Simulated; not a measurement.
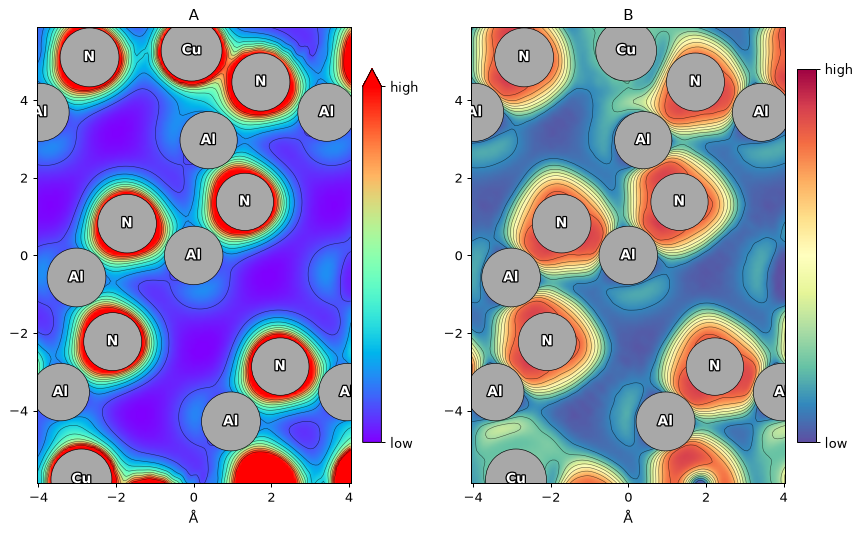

Al18CuN18 (cell charge +1, with a compensating background) (cell with a defect): 2 fields on the (011̄) plane of the calculation cell, with unlabelled colour scales. Grey discs cover the atomic cores.

The program warned that a starting moment wasn't kept; spin-polarised, but the moments vanished.

Level of theory: DFT PBE, scalar-relativistic, plane waves, PAW.

```
CELL_PARAMETERS angstrom
4.69531 -2.71084 5.01804
0.00000 5.42168 5.01804
-4.69531 -2.71084 5.01804
ATOMIC_POSITIONS crystal
Al 0.61198 0.27874 0.61059
Al 0.28054 0.61018 0.61059
Al 0.93909 0.29151 0.29192
Al 0.29330 0.29149 0.93770
Al 0.61198 0.61017 0.27915
Al 0.94588 0.94408 0.61521
Al 0.29331 0.93729 0.29191
Al 0.94589 0.61480 0.94448
Al 0.61661 0.94408 0.94449
Al 0.56063 0.55883 0.89017
Al 0.22931 0.87907 0.87947
Al 0.89157 0.55883 0.55924
Al 0.22494 0.55748 0.22354
Al 0.56064 0.88977 0.55924
Al 0.88087 0.22751 0.87946
Al 0.22494 0.22313 0.55789
Al 0.88086 0.87905 0.22791
Al 0.55929 0.22314 0.22354
N 0.73699 0.40934 0.73559
N 0.41114 0.73519 0.73559
N 0.07529 0.40921 0.40962
N 0.41101 0.40920 0.07389
N 0.73699 0.73518 0.40974
N 0.07396 0.07215 0.73840
N 0.41102 0.07348 0.40961
N 0.07396 0.73800 0.07256
N 0.73981 0.07215 0.07256
N 0.35286 0.35106 0.68076
N 0.01969 0.68445 0.68485
N 0.68215 0.35105 0.35146
N 0.01642 0.35773 0.01498
N 0.35286 0.68035 0.35146
N 0.68625 0.01788 0.68485
N 0.01640 0.01458 0.35816
N 0.68625 0.68444 0.01830
N 0.35954 0.01460 0.01499
Cu 0.08965 0.08785 0.08831
```

**Which field does each panel show? The fields are: electron localisation function and valence pseudo-density.**

Panel A: valence pseudo-density. Panel B: electron localisation function. From the grid: Al–N (1.87 Å): ρ is about 0.71 e/Å³ halfway; the ELF peaks at about 0.90 between the atoms. Cu–N (1.96 Å): ρ is about 0.68 e/Å³ halfway; the ELF peaks at about 0.75 in the valence shell of N, 0.6 Å from its nucleus, and is about 0.20 at the midpoint.

Time and hardware: the PBE relaxation behind this (37 atoms in its input) took 85 s of wall time on 4 threads of virtual AMD Turin (Zen 5), with a peak memory of 1.3 GiB. The command was `dft run input.yaml --threads 4 --pin off --max-ram 10240MiB --backend cpu --events-out ev --progress --plain --runs-dir out`. The host was shared, and the program was a development build.
